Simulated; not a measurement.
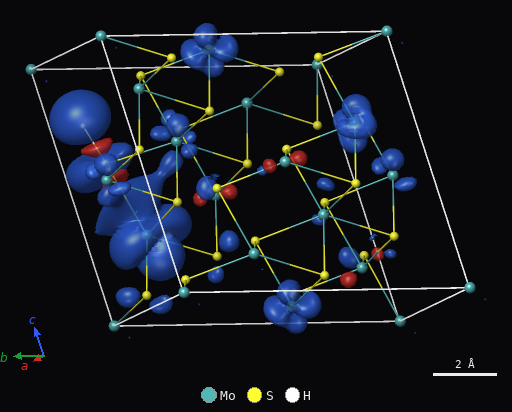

Figure 1: Mo12HS24 (cell with a defect). Isosurfaces of the spin density at +0.008 (blue) and −0.008 e/Å³ (red), seen at an oblique angle. Sticks mark near contacts.

Spin-polarised.

The calculation used DFT PBE+D3(BJ), scalar-relativistic, plane waves, PAW.

Core electrons are frozen (PAW), and the valence fields are smoothed inside the atomic spheres.

Where is the spin, and how is it ordered?

The largest spin moments sit on Mo: +0.4 μB in one cell of 37 atoms, with smaller moments on other sites: H (up to +0.07 μB): with much of the spin spread outside that site. The cell of the calculation (37 atoms) carries 1.0 μB of net spin moment.

The PBE+D3(BJ) relaxation behind this (37 atoms in its input) took 25 min of wall time on 4 threads of Arm Neoverse V1, with a peak memory of 3 GiB. The host was shared, so the time is rough. The program was a development build.
